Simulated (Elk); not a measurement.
Here is a crystal structure:

```
Mn Sb
1.0
     3.99228    0.00000    0.00000
    -1.99614    3.45741    0.00000
     0.00000    0.00000    9.48858
Mn Sb
3 3
Direct
  0.00000 0.00000 0.00000
  0.66667 0.33333 0.33333
  0.33333 0.66667 0.66667
  0.33333 0.66667 0.16667
  0.00000 0.00000 0.50000
  0.66667 0.33333 0.83333
```

> Work out the structure from the coordinates.

The material is MnSb. Its lattice is rhombohedral (trigonal R), its space group R-3m (No. 166). Content of the cell: 3 Mn, 3 Sb (Z = 3). Mn bonds to six Sb in an octahedral arrangement at 2.80 Å. Each Sb has six Mn in an octahedral arrangement at 2.80 Å. The bonds build a three-dimensional framework.

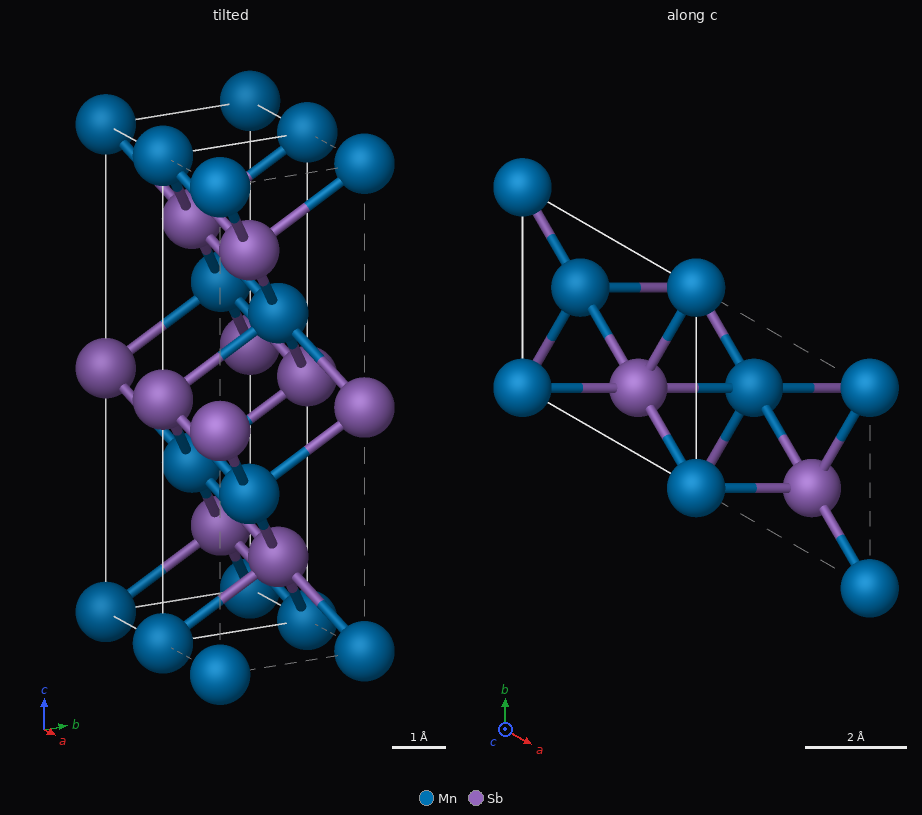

Figure: ball-and-stick view slightly off an axis and along the c axis. Shown are 2×1×1 repeats of the conventional unit cell, one of them outlined in solid lines.

The cell started as a structure listed in the Materials Project. The cell was then strained or its atoms displaced on purpose. It was the input of a calculation with Elk.

The Elk run behind this (2 atoms in its input) took 4.8 min (wall time) on one thread (processor not recorded).
